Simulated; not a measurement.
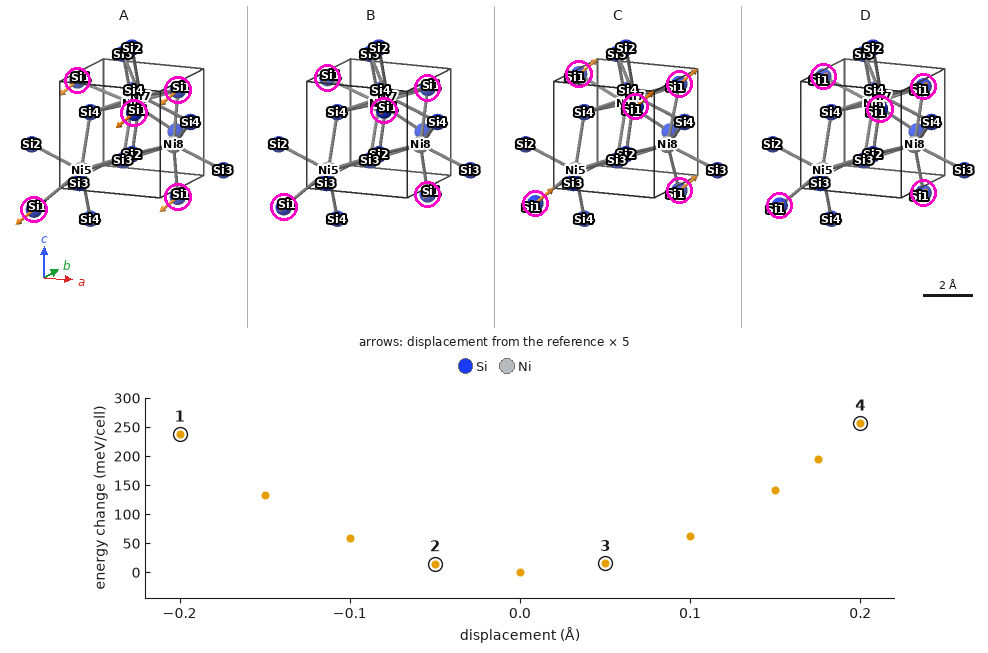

Crystalline SiNi (P2_13): Si1 (one in each cell of 8 atoms) is moved towards the nearest copy of atom 5 (Ni) at 2.341 Å, all else fixed. The frames are shuffled; the numbered points of the plot belong to them. Style: ball-and-stick. Shown: the cell of the calculation, slightly off an axis. The ringed atoms are those of the scanned coordinate. Orange arrows: displacements from the reference.

Theory: DFT PBEsol, scalar-relativistic, plane waves, PAW. Set-up: plane-wave cutoff 420 eV; k-point mesh 10 × 10 × 10; occupations gaussian; smearing width 0.15 eV; no spin polarisation. Energies (free energies at the smearing named) are counted from the relaxed crystal.

Question: Match the frames to the points.

Answer: Point 1 is frame A (the displacement −0.20 Å, 238.0 meV/cell); 2 is frame B (the displacement −0.05 Å, 15.0 meV/cell); 3 is frame D (the displacement 0.05 Å, 15.3 meV/cell); 4 is frame C (the displacement 0.20 Å, 256.9 meV/cell). Of the computed points the lowest is at the displacement 0.00 Å, 0.0 meV/cell. At the ends of the scan the energy is 238.0 meV/cell (−0.20 Å) and 256.9 meV/cell (0.20 Å). The curvature at zero is about 12 eV/Å². The well is nearly symmetric. At the highest point the shortest interatomic distance is 2.14 Å, against 2.34 Å in the reference. The distortion takes the space group from P2_13 to R3.

Limits of the set-up: an element that often carries a moment was run without spin polarisation.

Run times: 10 of the runs behind this (PBEsol single point; inputs of 8 atoms) took 14 to 42 s of wall time each (median 32 s), on 2 threads of Intel Xeon Platinum 8259CL (Skylake/Cascade Lake) or virtual AMD Turin (Zen 5). Launch command: `dft run input.yaml --threads 2 --pin off --max-ram 5120MiB --backend cpu --events-out ev --progress --plain --runs-dir out`. The hosts were shared, and the program was a development build.
